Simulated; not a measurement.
Single-point calculation of CuRhO₂

The run: single-point calculation of CuRhO₂ (4 atoms in the cell). Method and program: DFT, PBEsol, paw_fr, spin-orbit coupling.

The structure derives from an entry of the Crystallography Open Database.

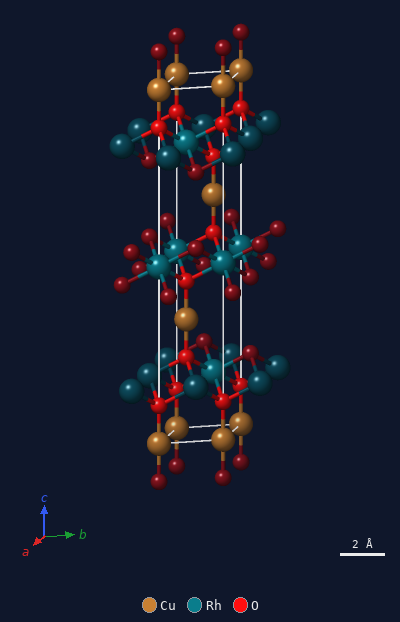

*The structure (ball-and-stick view of the cell 3 times as large as that of the calculation, set on its symmetry axes, seen slightly off an axis; neighbours outside the cell are drawn fainter). An atom can appear more than once, as a periodic image.*

Near neighbours in the periodic cell (some may lie outside the picture): Cu has 2 O at 1.82 Å; Rh has 6 O at 2.03 Å; O has 1 Cu at 1.82 Å and 3 Rh at 2.03 Å.

### Input file
```yaml
crystal:
  lattice:
    - [1.53558619927, 0.88657110551, 5.63880837913]
    - [-1.53558619927, 0.88657110551, 5.63880837913]
    - [0.0, -1.77314221102, 5.63880837913]
  atoms:
    - { symbol: Cu, position: [0.0, 0.0, 0.0] }
    - { symbol: Rh, position: [0.5, 0.5, 0.5] }
    - { symbol: O, position: [0.107647100947, 0.107647100947, 0.107647100947] }
    - { symbol: O, position: [0.892352899053, 0.892352899053, 0.892352899053] }
kpoints:
  mp_grid: { grid: [8, 8, 8] }
scf:
  occupations: { method: tetrahedron_uncorrected }
hamiltonian:
  xc: pbesol
  pseudopotentials: { kind: paw_fr }
magnetization:
  noncollinear: true
  spin_orbit: true
output:
  forces: true
  stress: true
  eigenvalues: true
  eigenstates:
    nscf_kmesh: { grid: [10, 10, 10] }
    de_dk: true
    e_range: [-9, 10.69017829586]
checkpoint:
  write: ck
  write_wavefunctions: false
basis:
  ecutwfc: "33.1 Ry"
```

Hardware: 2 threads of Arm Neoverse V1, 24 GiB of memory available, shared host.

Launched with:
```bash
dft run input.yaml --threads 2 --pin off --max-ram 6144MiB --backend cpu --events-out ev --progress --plain --runs-dir out
```

### Log
```
basis.fft_grid_basis auto: the FFT boxes are laid along the combinations [[1, 0, -1], [0, 1, -1], [0, 0, 1]] of the cell's own vectors, 3.071, 3.071 and 5.911 Å long. The dense box has 24×24×45 points. Along the cell's own vectors, as sized, it would have 45×45×45, 3.52 times as many. Of the 12 symmetry operations that the crystal satisfies within crystal.symmetry.tolerance (time reversal apart; of a slab, those that keep its plane) the dense box along the cell's own vectors carries 12, and the one as laid loses 8 of those. basis.fft_grid_basis: typed keeps the cell's own vectors: state it where this run's energies or levels are differenced outside the engine with another run's, or held beside a run that keeps those vectors.
Engine: dft, aarch64-unknown-linux-gnu
Pseudopotentials: kind: paw_fr
Pseudopotential: Cu, paw_fr, valence charge 19, recommended cutoff 420 eV (normal), Cu.paw#standard-fr
Pseudopotential: Rh, paw_fr, valence charge 17, recommended cutoff 420 eV (normal), Rh.paw#standard-fr
Pseudopotential: O, paw_fr, valence charge 6, recommended cutoff 420 eV (normal), O.paw#standard-fr
Functional definition: PBEsol
  exchange = pbesol_x
  correlation = pbesol_c
non-collinear run that drives no moment, with spin-orbit: no starting moment large enough to seed its density (crystal.atoms[].spin), no starting occupations that ask for one, no magnetisation constraint and no magnetic field, so the semilocal B_xc is pinned to zero
Crystal: 4 atoms, lattice volume = 46.060 Å³
Basis set: ecut = 450.3484423711014 eV, 1003 PW (Γ), FFT grids on a1−a3, a2−a3, a3, exchange–correlation on 48×48×90 points (8 copies of the dense FFT grid, shifted against one another)
Bands: 58, of which v1, the nominal top of the filled ones, is band 48 counted from 1 (47 counted from 0)
Symmetry: 12 space group operations + 12 with time reversal
Magnetic group: BNS 166.98 (UNI 1328), of the structure as read, at distance tolerance 3.6e-5 Å
k-points: 65 of 512
Projection manifold: j_resolved (fully-relativistic pseudo-atomic orbitals)
Non-local potential: Cu, projectors of the file, l = 0: 3, l = 1: 4, l = 2: 6, l = 3: 2
Non-local potential: Rh, projectors of the file, l = 0: 3, l = 1: 4, l = 2: 4, l = 3: 2
Non-local potential: O, projectors of the file, l = 0: 2, l = 1: 4, l = 2: 2
PAW form: soft (Blöchl's): semilocal exchange-correlation on the pseudo side does not see the compensation charge
PAW frozen core: Cu, regenerated for the run's functional, and the local potential with it (the file was generated under x = pbe(κ = 0.804, μ = 0.2195149727645171), c = pbe(β = 0.06672455060314922))
PAW frozen core: Rh, regenerated for the run's functional, and the local potential with it (the file was generated under x = pbe(κ = 0.804, μ = 0.2195149727645171), c = pbe(β = 0.06672455060314922))
PAW frozen core: O, regenerated for the run's functional, and the local potential with it (the file was generated under x = pbe(κ = 0.804, μ = 0.2195149727645171), c = pbe(β = 0.06672455060314922))
PAW one-centre angular grid: Cu, 590 points (default); XC on 64 Gauss nodes
PAW one-centre angular grid: Rh, 590 points (default); XC on 64 Gauss nodes
PAW one-centre angular grid: O, 110 points (default); XC on 64 Gauss nodes
Initial density: superposition of atomic densities (chi_scale 0.1, normalization cell, long waves kept (reshape's long-wave potential 0.50 eV rms))
Initial wavefunctions: pseudopotential atomic-orbital guess
Functional: x = pbesol(κ = 0.804, μ = 0.12345679012345678), c = pbesol(β = 0.046)
SCF iter   1: F=—  HF=-14050.893619 eV  |F-HF|=—  |Δ(HF+E_count)|=         —  Δρ=1.55e-1  dr2=1.58e1  dr2_m=0.00e0 (ungated)  ethr=3.10e-3  |M|=0.00e0 ∫|m|=0.00e0 μB  |m|>n=0.0e0 m-floor=0.0e0 τ_xc=0.0e0  β_m=0.30  ⟨swp⟩=6.8  Hψ=8761  notcnv=0
preconditioner: auto → Kerker (q_TF=auto, 2.747 Å⁻¹)  [metal: no gap  n_scr=16 (ndim 8)  ℏωp=31.0 eV  f_vac=0.003]
spin=Noncollinear: Kerker preconditioning applied to the charge; magnetization (m_x, m_y, m_z) channels mix plain (no charge-response kernel on spin).
SCF iter   2: F=—  HF=-14049.506427 eV  |F-HF|=—  |Δ(HF+E_count)|=    1.39e0  Δρ=9.58e-2  dr2=3.32e0  dr2_m=0.00e0 (ungated)  ethr=3.10e-3  |M|=0.00e0 ∫|m|=0.00e0 μB  |m|>n=0.0e0 m-floor=0.0e0 τ_xc=0.0e0  β_m=0.35  ⟨swp⟩=2.1  Hψ=3164  notcnv=0  defer=194
preconditioner: auto → none  [insulator: Δε(μ)=0.450 eV  Ē_g=10.199 eV  n_scr=16 (ndim 8)  ℏωp=31.0 eV  f_vac=0.006  ε∞_Penn≈10.2]
SCF iter   3: F=—  HF=-14048.795614 eV  |F-HF|=—  |Δ(HF+E_count)|=   7.11e-1  Δρ=4.78e-2  dr2=2.24e-1  dr2_m=0.00e0 (ungated)  ethr=3.10e-3  |M|=0.00e0 ∫|m|=0.00e0 μB  |m|>n=0.0e0 m-floor=0.0e0 τ_xc=0.0e0  β_m=0.38  ⟨swp⟩=2.0  Hψ=3209  notcnv=0  defer=218
SCF iter   4: F=—  HF=-14048.821254 eV  |F-HF|=—  |Δ(HF+E_count)|=   2.56e-2  Δρ=3.35e-2  dr2=1.39e-1  dr2_m=0.00e0 (ungated)  ethr=4.66e-4  |M|=0.00e0 ∫|m|=0.00e0 μB  |m|>n=0.0e0 m-floor=0.0e0 τ_xc=0.0e0  β_m=0.50  ⟨swp⟩=2.0  Hψ=2909  notcnv=0  defer=220
SCF iter   5: F=—  HF=-14048.877245 eV  |F-HF|=—  |Δ(HF+E_count)|=   5.60e-2  Δρ=1.71e-2  dr2=1.17e-1  dr2_m=0.00e0 (ungated)  ethr=2.90e-4  |M|=0.00e0 ∫|m|=0.00e0 μB  |m|>n=0.0e0 m-floor=0.0e0 τ_xc=0.0e0  β_m=0.45  ⟨swp⟩=2.0  Hψ=2997  notcnv=0  defer=220
SCF iter   6: F=—  HF=-14048.860040 eV  |F-HF|=—  |Δ(HF+E_count)|=   1.72e-2  Δρ=7.14e-3  dr2=1.59e-2  dr2_m=0.00e0 (ungated)  ethr=2.43e-4  |M|=0.00e0 ∫|m|=0.00e0 μB  |m|>n=0.0e0 m-floor=0.0e0 τ_xc=0.0e0  β_m=0.45  ⟨swp⟩=2.1  Hψ=3119  notcnv=0  defer=220
SCF iter   7: F=—  HF=-14048.857694 eV  |F-HF|=—  |Δ(HF+E_count)|=   2.35e-3  Δρ=1.84e-3  dr2=1.58e-3  dr2_m=0.00e0 (ungated)  ethr=3.32e-5  |M|=0.00e0 ∫|m|=0.00e0 μB  |m|>n=0.0e0 m-floor=0.0e0 τ_xc=0.0e0  β_m=0.50  ⟨swp⟩=2.0  Hψ=2869  notcnv=0  defer=220
SCF iter   8: F=—  HF=-14048.857396 eV  |F-HF|=—  |Δ(HF+E_count)|=   2.98e-4  Δρ=4.27e-4  dr2=5.64e-5  dr2_m=0.00e0 (ungated)  ethr=3.30e-6  |M|=0.00e0 ∫|m|=0.00e0 μB  |m|>n=0.0e0 m-floor=0.0e0 τ_xc=0.0e0  β_m=0.64  ⟨swp⟩=2.2  Hψ=2416  notcnv=0  defer=220
SCF iter   9: F=—  HF=-14048.857386 eV  |F-HF|=—  |Δ(HF+E_count)|=   1.08e-5  Δρ=3.04e-5  dr2=6.12e-7  dr2_m=0.00e0 (ungated)  ethr=1.17e-7  |M|=0.00e0 ∫|m|=0.00e0 μB  |m|>n=0.0e0 m-floor=0.0e0 τ_xc=0.0e0  β_m=0.67  ⟨swp⟩=2.0  Hψ=2834  notcnv=0  defer=220
SCF iter  10: F=—  HF=-14048.857386 eV  |F-HF|=—  |Δ(HF+E_count)|=   4.66e-8  Δρ=2.17e-5  dr2=2.20e-7  dr2_m=0.00e0 (ungated)  ethr=1.28e-9  |M|=0.00e0 ∫|m|=0.00e0 μB  |m|>n=0.0e0 m-floor=0.0e0 τ_xc=0.0e0  β_m=0.70  ⟨swp⟩=2.1  Hψ=3227  notcnv=0  defer=220
SCF iter  11: F=—  HF=-14048.857386 eV  |F-HF|=—  |Δ(HF+E_count)|=   1.51e-8  Δρ=3.62e-6  dr2=4.52e-9  dr2_m=0.00e0 (ungated)  ethr=4.58e-10  |M|=0.00e0 ∫|m|=0.00e0 μB  |m|>n=0.0e0 m-floor=0.0e0 τ_xc=0.0e0  β_m=0.70  ⟨swp⟩=2.0  Hψ=2474  notcnv=0  defer=220
SCF iter  12: F=—  HF=-14048.857386 eV  |F-HF|=—  |Δ(HF+E_count)|=  2.33e-10  Δρ=7.88e-7  dr2=1.89e-10  dr2_m=0.00e0 (ungated)  ethr=9.41e-12  |M|=0.00e0 ∫|m|=0.00e0 μB  |m|>n=0.0e0 m-floor=0.0e0 τ_xc=0.0e0  β_m=0.72  ⟨swp⟩=2.3  Hψ=2990  notcnv=0  defer=220
SCF iter  13: F=—  HF=-14048.857386 eV  |F-HF|=—  |Δ(HF+E_count)|=  7.28e-12  Δρ=4.00e-7  dr2=4.86e-11  dr2_m=0.00e0 (ungated)  ethr=1.00e-12  |M|=0.00e0 ∫|m|=0.00e0 μB  |m|>n=0.0e0 m-floor=0.0e0 τ_xc=0.0e0  β_m=0.57  ⟨swp⟩=2.0  Hψ=2492  notcnv=0  defer=220
SCF iter  14: F=-14048.857386 eV  HF=-14048.857386 eV  |F-HF|=1.82e-12  |Δ(HF+E_count)|=  5.46e-12  Δρ=7.66e-8  dr2=1.89e-12  dr2_m=0.00e0 (ungated)  ethr=1.00e-12  |M|=0.00e0 ∫|m|=0.00e0 μB  |m|>n=0.0e0 m-floor=0.0e0 τ_xc=0.0e0  ⟨swp⟩=8.2  Hψ=9292  notcnv=0
SCF 1 converged in 14 iterations: F = -14048.857386 eV  dr2 = 1.89e-12
  greatest PAW one-centre occupation: 1.000 electrons in one spin orbital (limit 2), on the Cu atom at site 0 (counted from 0), in its partial waves of l = 0
```

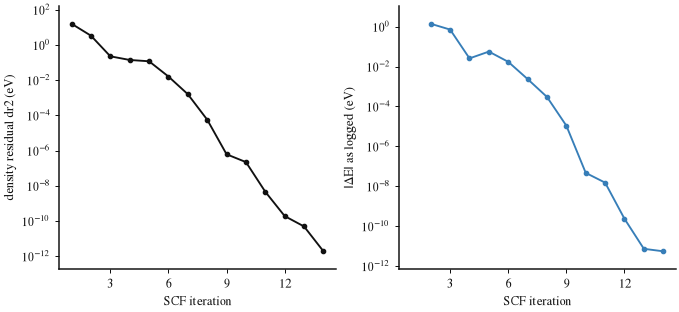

*Convergence of the self-consistent field: density residual dr2 and size of the energy change against the SCF iteration.*

The residual falls at every step.

```
NSCF: frozen V_eff on 116 k-points
SCF converged after 14 iterations
Magnetization: |M| = 0.0000 μB,  M = (+0.0000, +0.0000, +0.0000) μB
Absolute magnetization: 0.0000 μB (∫|m|)
  site 0: m = (+0.0000, +0.0000, +0.0000) μB, |m| = 0.0000 μB  (R = 0.75 Å)
  site 1: m = (+0.0000, +0.0000, +0.0000) μB, |m| = 0.0000 μB  (R = 0.84 Å)
  site 2: m = (+0.0000, +0.0000, +0.0000) μB, |m| = 0.0000 μB  (R = 0.75 Å)
  site 3: m = (+0.0000, +0.0000, +0.0000) μB, |m| = 0.0000 μB  (R = 0.75 Å)
Free energy (F): -14048.857386 eV
Harris-Foulkes:  -14048.857386 eV  (|F-HF|=1.82e-12)
Internal energy: -14048.857386 eV  (E = F + TS)
E sigma→0 (E₀):  -14048.857386 eV
Fermi energy:    12.733900 eV
--- Per-component energies (eV) ---
  E_band       = -639.637376
  E_kinetic    = 1219.880735
  E_local      = -7428.725109  (includes V_loc(G=0)·N_el)
  E_nonlocal   = 849.273860
  E_hartree    = 3045.708438
  E_xc         = -451.557483
  E_vxc        = -575.410847  (∫ρ·V_xc dr)
  E_paw        = -5458.834202  (= ΣΔE_a)
  E_vpaw       = -796.078016  (= ΣTr[D̂ρ^β])
  E_aug_tail   = 0.005234  (compensation charges beyond the density's cutoff)
  E_ewald      = -5825.164757
  E_core_change = 0.555898  (= ΣΔE_core)
  E_smearing   = -0.000000  (= −TS)
  E_closure    = 0.000000  (closes the sum)
  Σ components = -14048.857386   (vs F -14048.857386, Δ=0.00e0)
--- Forces (eV/Å), atoms counted from 1 ---
  atom   1  Cu     0.00000000     0.00000000     0.00000000
  atom   2  Rh    -0.00000000     0.00000000     0.00000000
  atom   3  O      0.00000000    -0.00000000    -0.01354894
  atom   4  O      0.00000000     0.00000000     0.01354894
  max |Σ_I F_I| component: 5.20e-18 eV/Å
--- Stress (GPa, compression-positive) ---
        0.180223      -0.000000       0.000000
       -0.000000       0.180223       0.000000
        0.000000       0.000000       0.142987
  P = ⅓ Tr σ = 0.1678 GPa (1.678 kbar)
--- Band table (eV; the first three rows and the last of 65) ---
  k-point 0: bands = ["-98.9625", "-98.9625", "-65.8857", "-65.8857", "-58.2691", "-58.2691", "-55.7637", "-55.7637", "-55.5543", "-55.5543", "-36.5048", "-36.5048", "-32.6085", "-32.6085", "-32.5420", "-32.5420", "-7.6521", "-7.6521", "-6.1413", "-6.1413", "4.1553", "4.1553", "5.6167", "5.6167", "5.6712", "5.6712", "8.3853", "8.3853", "8.9272", "8.9272", "9.3651", "9.3651", "9.4229", "9.4229", "10.4600", "10.4600", "10.6087", "10.6087", "10.7408", "10.7408", "10.7526", "10.7526", "11.0484", "11.0484", "11.1263", "11.1263", "11.9851", "11.9851", "14.8465", "14.8465", "15.5857", "15.5857", "15.6779", "15.6779", "19.1117", "19.1117", "20.8670", "20.8670"]
  k-point 1: bands = ["-98.9625", "-98.9625", "-65.8835", "-65.8835", "-58.2695", "-58.2695", "-55.7640", "-55.7640", "-55.5551", "-55.5551", "-36.5126", "-36.5126", "-32.6275", "-32.6275", "-32.5439", "-32.5439", "-7.5055", "-7.5055", "-6.2032", "-6.2032", "4.3751", "4.3751", "5.5304", "5.5304", "5.7900", "5.7900", "8.2384", "8.2384", "8.6423", "8.6423", "8.9365", "8.9365", "9.4256", "9.4256", "10.5157", "10.5157", "10.6696", "10.6696", "10.7580", "10.7580", "10.8335", "10.8335", "11.2730", "11.2730", "11.4889", "11.4889", "12.0402", "12.0402", "14.9973", "14.9973", "15.2613", "15.2613", "15.5117", "15.5117", "19.7669", "19.7669", "21.1567", "21.1567"]
  k-point 2: bands = ["-98.9623", "-98.9623", "-65.8783", "-65.8783", "-58.2703", "-58.2703", "-55.7645", "-55.7645", "-55.5569", "-55.5569", "-36.5317", "-36.5317", "-32.6750", "-32.6750", "-32.5459", "-32.5459", "-7.1413", "-7.1413", "-6.3478", "-6.3478", "4.9321", "4.9321", "5.4541", "5.4541", "6.1177", "6.1177", "7.0025", "7.0025", "8.3334", "8.3334", "8.6750", "8.6750", "9.7976", "9.7976", "10.5704", "10.5704", "10.7674", "10.7674", "10.8363", "10.8363", "10.9958", "10.9958", "11.5263", "11.5263", "12.0157", "12.0157", "12.2231", "12.2231", "14.5670", "14.5670", "15.2704", "15.2704", "15.4721", "15.4721", "20.9390", "20.9390", "21.5929", "21.5929"]
  k-point 64: bands = ["-98.9625", "-98.9625", "-65.8856", "-65.8856", "-58.2691", "-58.2691", "-55.7637", "-55.7637", "-55.5543", "-55.5543", "-36.5048", "-36.5048", "-32.6085", "-32.6085", "-32.5421", "-32.5421", "-7.4991", "-7.4991", "-6.3655", "-6.3655", "5.1877", "5.1877", "5.6963", "5.6963", "5.7560", "5.7560", "6.6645", "6.6645", "8.7721", "8.7721", "8.8417", "8.8417", "9.0486", "9.0486", "10.5652", "10.5652", "10.7956", "10.7956", "10.8849", "10.8849", "10.9139", "10.9139", "11.4902", "11.4902", "11.6063", "11.6063", "12.4800", "12.4800", "15.2787", "15.2787", "15.3744", "15.3744", "15.9893", "15.9893", "17.5280", "17.5280", "21.2533", "21.2533"]
--- Fermi surface from the table of eigenstates not read: on its mesh, or on one of the eight of every second point, the electrons fill whole bands (an insulator's do; a metal wants a denser output.eigenstates.nscf_kmesh) ---
```

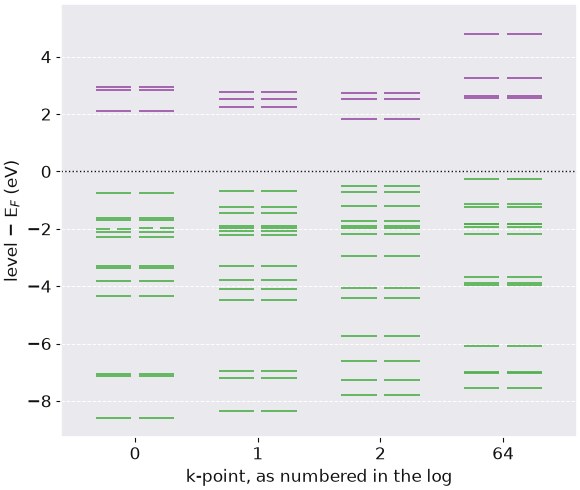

*Kohn–Sham levels near the Fermi level (dotted) at the few k-points that the log prints; levels within 0.02 eV of each other stand side by side.*

Among these points the highest filled and lowest empty levels are 2.09 eV apart; the gap on the full mesh, 0.82 eV, has an edge at a point that isn't printed.

### Summary

```tsv
quantity	value
outcome	converged
space group (tolerance 0.01 Å)	R-3m (166)
electrons treated	48
free energy	−14048.8574 eV
Fermi energy	12.734 eV
gap on the k-point mesh	0.82 eV
net moment of the cell	0.00 μB
integrated absolute moment	0.00 μB
pressure	0.17 GPa
largest force (length of the vector)	0.014 eV/Å
wall time	63 s (CPU time 2.1 min)
peak memory	0.68 GiB
```

### Remarks

Settings chosen away from the usual ones: scf.occupations.width = null, scf.occupations.method = "tetrahedron_uncorrected", basis.ecutwfc = "33.1 Ry". Semilocal DFT without U tends to delocalise the d electrons of such compounds and to underestimate the gap.
